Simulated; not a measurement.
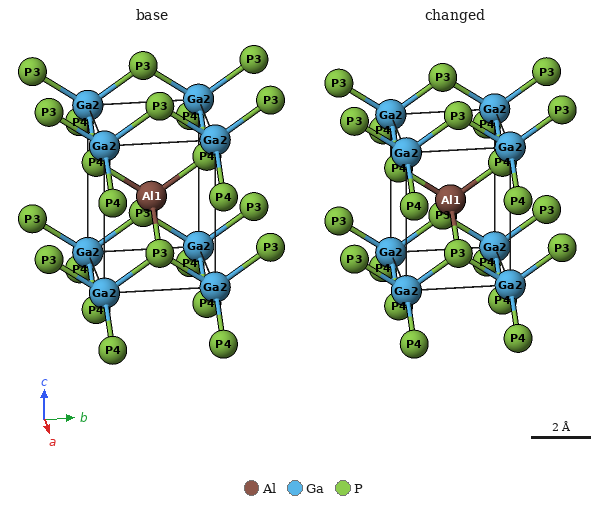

Left: a crystal of AlGaP2 (set up in P-4m2). Right: the same structure after one change, at the same scale. A ball-and-stick model of the cell of the calculation, seen from a free direction.

Computed with DFT PBEsol, scalar-relativistic, plane waves, PAW. (plane-wave cutoff 420 eV; k-point mesh 8 × 8 × 6; occupations gaussian; smearing width 0.02 eV; no spin polarisation)

The crystal is put under a hydrostatic pressure of 25 GPa. Cell and atoms are relaxed at that pressure.

Question: And its effect?

Answer: Cell: a = b 3.859 → 3.619 Å (−6.2 %), c 5.452 → 5.108 Å (−6.3 %). Volume −17.6 %. No atom moves by more than 0.005 Å relative to the cell. Some distances before and after: Ga–P 2.361 → 2.213 Å, Al–P 2.363 → 2.217 Å. The space group stays P-4m2 (No. 115). It costs 236 meV per atom. The pressure goes from 0.0 to 25.0 GPa. The gap on the k-mesh: 1.48 eV before, 1.02 eV after.

Of two of the runs behind this (inputs of 4 atoms), the shorter needed 29 s of wall time and the longer 46 s, on one thread of Arm Neoverse V2. For example: PBEsol cell relaxation, 46 s. The hosts were shared with other jobs. The program was a development build.
